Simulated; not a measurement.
Single-point calculation of MnO$_{2}$ (part 2 of 2)

Continued. System: MnO$_{2}$ (6 atoms in the cell). Method: DFT PBEsol+U, scalar-relativistic, plane waves, PAW, Ueff = 4 eV on Mn atom 1 d; Ueff = 4 eV on Mn atom 2 d, spin-polarised; cutoff 420 eV, 4×4×7 k-mesh, Gaussian smearing of 0.05 eV, collinear spins. The structure derives from an entry of the Crystallography Open Database. It belongs to a series of runs on one base structure; here: antiferromagnetic start, free.

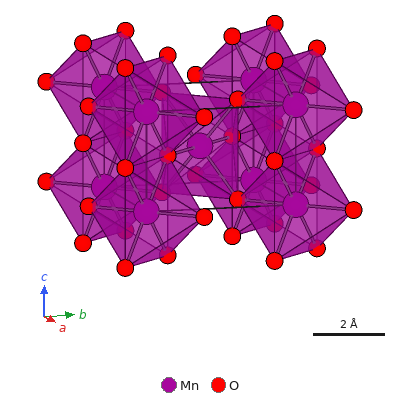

Figure 1. The structure as given in the input (polyhedral view of the cell of the calculation, seen slightly off an axis; polyhedra are completed across the faces of the cell).

**Output, continued**
```
  k-point 1 ↑: bands = ["-70.8554", "-68.3196", "-39.7835", "-39.6373", "-39.5434", "-37.2554", "-37.1573", "-37.1419", "-8.8524", "-7.0026", "-6.8497", "-6.7294", "2.9887", "4.1517", "4.2873", "4.9073", "5.4744", "6.5148", "7.1095", "7.2613", "7.3438", "7.4372", "8.4967", "8.7658", "9.1502", "9.8922", "10.1658", "11.4564", "11.6624", "12.3234", "12.3825", "13.6779", "14.1221", "15.0700", "19.1662", "22.4681"]
  k-point 2 ↑: bands = ["-70.8516", "-68.3155", "-39.8300", "-39.6301", "-39.5399", "-37.3085", "-37.1534", "-37.1330", "-8.3236", "-6.9563", "-6.8615", "-6.8225", "3.7180", "4.5455", "4.6238", "4.9343", "5.3298", "5.4312", "6.4466", "6.7557", "7.5926", "7.7487", "8.2395", "8.2766", "8.3031", "9.7520", "10.1565", "11.7785", "12.1385", "12.3171", "12.8923", "13.2586", "13.6616", "14.2492", "20.7011", "24.2055"]
  k-point 27 ↓: bands = ["-70.8486", "-68.3121", "-39.8670", "-39.6245", "-39.5373", "-37.3506", "-37.1505", "-37.1261", "-7.3352", "-7.1044", "-7.0483", "-7.0145", "3.7605", "3.9886", "4.1025", "4.5274", "5.6325", "5.8272", "6.4650", "6.6562", "6.6934", "7.8972", "8.4215", "8.5013", "9.2505", "9.7837", "9.9709", "11.6643", "12.1217", "12.2179", "13.2415", "13.5017", "13.6776", "13.9206", "22.4216", "22.4927"]
Occupation matrices written to [file]
--- Löwdin populations: 6 sites ---
  site symbol       q [e]    m [muB]
     0     Mn     13.6456     2.2178
     1     Mn     13.6456    -2.2178
     2      O      6.6268    -0.1075
     3      O      6.6268     0.1075
     4      O      6.6268    -0.1075
     5      O      6.6268     0.1075
  spilling = 0.003730 (of n_electrons = 54.000000)
--- Occupation matrices: 2 shells (run DFT+U table (all-electron-ortho-atomic); ε = 2.73e-3) ---
  Mn0 d_3D: site group D2h (mmm)
  Mn0 d_3D up     Tr n = 3.6609  λ = 0.353 0.360 0.979 0.981 0.988  [xy 0.73 Ag(1.00) | xz 0.50 B3g(1.00) | 2× x2-y2 0.50 B2g(0.50) | z2 0.73 Ag(1.00)]
  Mn0 d_3D dn     Tr n = 1.4251  λ = 0.109 0.223 0.280 0.397 0.416  [z2 0.75 Ag(1.00) | xz 0.50 B2g(1.00) | x2-y2 1.00 B1g(1.00) | xy 0.75 Ag(1.00) | xz 0.50 B3g(1.00)]
  specified occupation → Mn0 d_3D up: matrix, ‖Δ‖_F = 0.4765, Tr Δ = -0.7109, displaced = 0.3554, d_λ = 0.4765; orbital distance = 0.0019
  specified occupation → Mn0 d_3D dn: matrix, ‖Δ‖_F = 0.6448, Tr Δ = -1.3251, displaced = 0.6626, d_λ = 0.6448; orbital distance = 0.0000
  Mn1 d_3D: site group D2h (mmm)
  Mn1 d_3D up     Tr n = 1.4251  λ = 0.109 0.223 0.280 0.397 0.416  [z2 0.75 Ag(1.00) | xz 0.50 B2g(1.00) | x2-y2 1.00 B1g(1.00) | xy 0.75 Ag(1.00) | xz 0.50 B3g(1.00)]
  Mn1 d_3D dn     Tr n = 3.6609  λ = 0.353 0.360 0.979 0.981 0.988  [xy 0.73 Ag(1.00) | xz 0.50 B3g(1.00) | 2× x2-y2 0.50 B2g(0.50) | z2 0.73 Ag(1.00)]
  specified occupation → Mn1 d_3D up: matrix, ‖Δ‖_F = 0.6448, Tr Δ = -1.3251, displaced = 0.6626, d_λ = 0.6448; orbital distance = 0.0000
  specified occupation → Mn1 d_3D dn: matrix, ‖Δ‖_F = 0.4765, Tr Δ = -0.7109, displaced = 0.3554, d_λ = 0.4765; orbital distance = 0.0019
  Tr n, λ and their labels are of the run-group-symmetrised matrices; stabiliser: 16 of 32 elements of G0×{1,Θ} (closed), max defect 1.0e-5 at τ = 5.8e-4
```

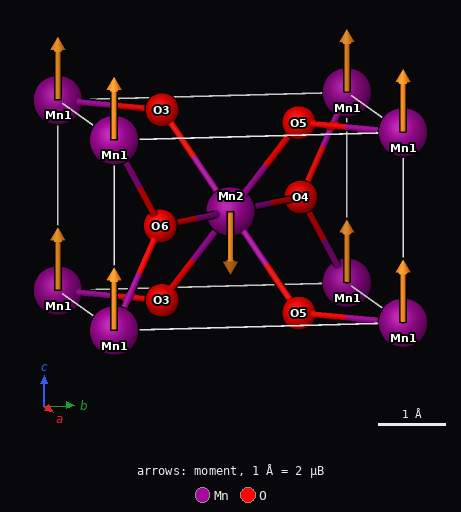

Figure 2. Magnetic moments of the sites as orange arrows (ball-and-stick view of the cell of the calculation, seen slightly off an axis; atoms are numbered from 1 in the order of the input); small moments hardly show. The run is collinear, so the axis drawn is arbitrary. Site moments: Mn1 (1.99 μB); Mn2 (−1.99 μB); O3, O5 (−0.08 μB); O4, O6 (0.08 μB). They are counted near the atoms and needn't add up to the moment of the cell.

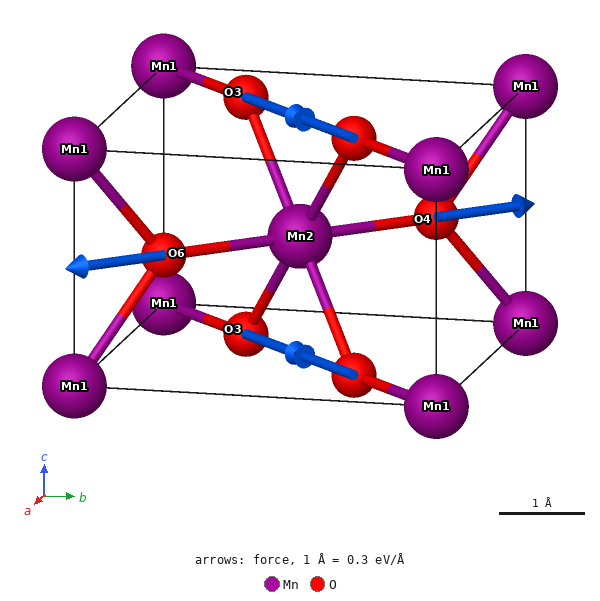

Figure 3. Forces on the atoms as blue arrows (ball-and-stick view of the cell of the calculation, seen slightly off an axis; atoms are numbered from 1 in the order of the input). The largest act on all 4 O atoms (0.41 eV/Å). The geometry is not a stationary point of this energy.

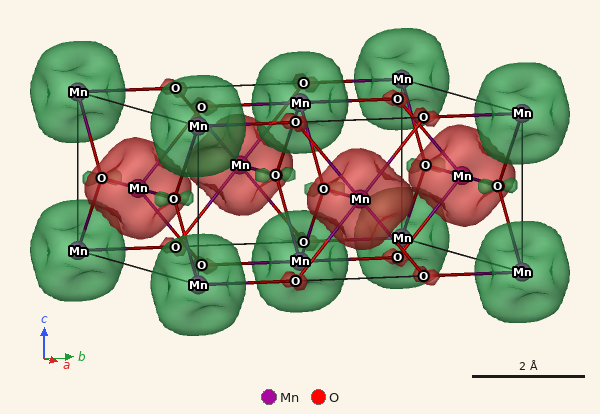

Figure 4. Isosurfaces of the spin density (up minus down) at +0.15 (green) and −0.15 e/Å³ (red), seen slightly off an axis. Sticks mark near contacts. The outline is the cell set on symmetry axes of the magnetic structure. The cell of the calculation (6 atoms) carries 0.0 μB net. The fields are those of the smooth PAW valence density.

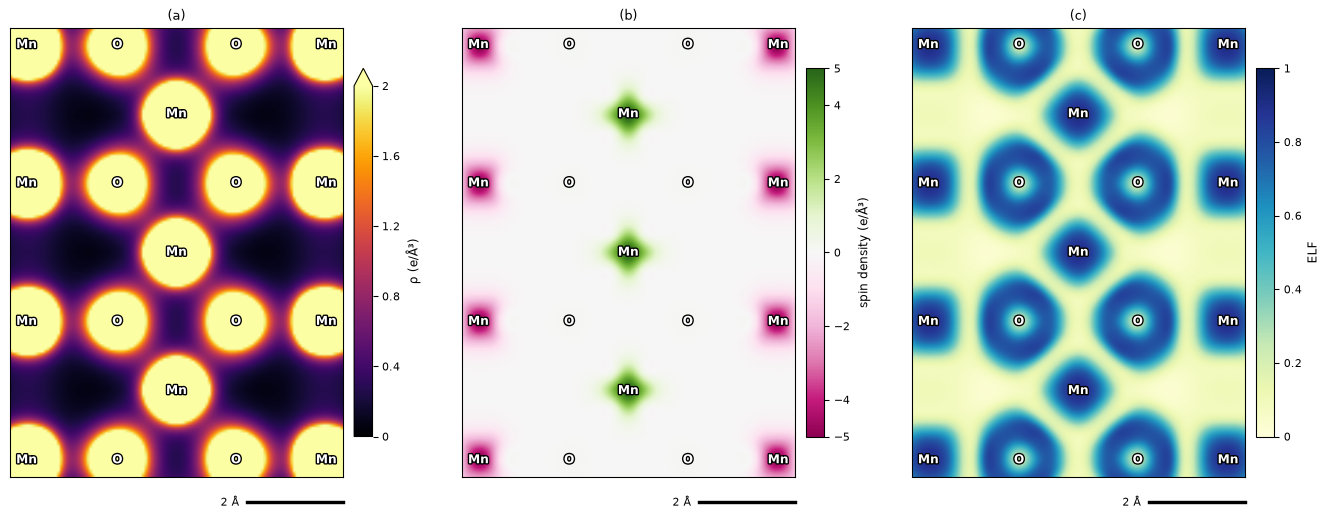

Figure 5. (a) valence charge density (pseudo); (b) spin density; (c) electron localisation function on the (010) plane of the conventional cell of the magnetic structure. Atoms in the plane: Mn and O. Mn–O (1.88 Å): ρ at the midpoint is about 0.81 e/Å³; the ELF is about 0.25 at the midpoint. Away from the nuclei the density in this plane falls to 0.08 e/Å³ at its lowest. The strong features right at Mn lie inside the PAW spheres (semicore, d or f shells) and say nothing about bonding. The cell of the calculation (6 atoms) carries 0.0 μB net.

The run was set up as follows.

**Input**
```yaml
crystal:
  lattice:
    - [4.39599877, 0.0, 0.0]
    - [0.0, 4.39599877, 0.0]
    - [0.0, 0.0, 2.87099919]
  atoms:
    - { symbol: Mn, position: [0.0, 0.0, 0.0], spin: 3.0 }
    - { symbol: Mn, position: [0.5, 0.5, 0.5], spin: -3.0 }
    - { symbol: O, position: [0.302, 0.302, 0.0] }
    - { symbol: O, position: [0.198, 0.802, 0.5] }
    - { symbol: O, position: [0.698, 0.698, 0.0] }
    - { symbol: O, position: [0.802, 0.198, 0.5] }
basis:
  ecutwfc: 420
  ecutrho_ratio: 4
kpoints:
  mp_grid: { grid: [4, 4, 7] }
hamiltonian:
  xc: pbesol
  hubbard:
    sites:
      - { site: 0, l: d, u_eff: 4.0, starting_ns: [{ spin: up, occupation_matrix: s0up }, { spin: down, occupation_matrix: s0down }] }
      - { site: 1, l: d, u_eff: 4.0, starting_ns: [{ spin: up, occupation_matrix: s1up }, { spin: down, occupation_matrix: s1down }] }
    double_counting: amf
    occupation_matrices:
      s0up:
        matrix:
          - [0.71493, 0.0, 0.0, 0.0, 0.42102]
          - [0.0, 0.495, 0.475, 0.0, 0.0]
          - [0.0, 0.475, 0.495, 0.0, 0.0]
          - [0.0, 0.0, 0.0, 0.97, 0.0]
          - [0.42102, 0.0, 0.0, 0.0, 0.27507]
      s0down:
        matrix:
          - [0.02, 0.0, 0.0, 0.0, 0.0]
          - [0.0, 0.02, 0.0, 0.0, 0.0]
          - [0.0, 0.0, 0.02, 0.0, 0.0]
          - [0.0, 0.0, 0.0, 0.02, 0.0]
          - [0.0, 0.0, 0.0, 0.0, 0.02]
      s1up:
        matrix:
          - [0.02, 0.0, 0.0, 0.0, 0.0]
          - [0.0, 0.02, 0.0, 0.0, 0.0]
          - [0.0, 0.0, 0.02, 0.0, 0.0]
          - [0.0, 0.0, 0.0, 0.02, 0.0]
          - [0.0, 0.0, 0.0, 0.0, 0.02]
      s1down:
        matrix:
          - [0.71493, 0.0, 0.0, 0.0, -0.42102]
          - [0.0, 0.495, -0.475, 0.0, 0.0]
          - [0.0, -0.475, 0.495, 0.0, 0.0]
          - [0.0, 0.0, 0.0, 0.97, 0.0]
          - [-0.42102, 0.0, 0.0, 0.0, 0.27507]
    ns_hold: { iters: 8 }
scf:
  occupations: { method: gaussian, width: 0.05 }
  lower_state_search: "off"
  max_iter: 150
output:
  forces: true
  stress: true
  eigenvalues: true
  populations: true
  hubbard: { sites: [{ site: 0, l: d }, { site: 1, l: d }] }
  write_density: true
  write_potential: true
  elf: true
  volumetric_format: npy
magnetization:
  spin_polarized: true
```

Launched with:
```bash
dft run input.yaml --threads 4 --pin off --max-ram 6144MiB --backend cpu --events-out ev --progress --plain --runs-dir out
```

**Results in brief**

- outcome: converged
- space group (tolerance 0.01 Å): P4₂/mnm (136)
- electrons treated: 54
- free energy: −9982.8855 eV
- Fermi energy: 10.851 eV
- gap on the k-point mesh: 0.37 eV
- net moment of the cell: 0.00 μB
- integrated absolute moment: 4.98 μB
- pressure: −6.00 GPa
- largest force (length of the vector): 0.410 eV/Å
- hardware: 4 threads of Intel Xeon (Sapphire Rapids), 64 GiB of memory available, shared host
- wall time: 3.2 s (CPU time 11 s)
- peak memory: 0.51 GiB

The cell is under a tension of 6.0 GPa at this level, so it is not at its volume of zero pressure.
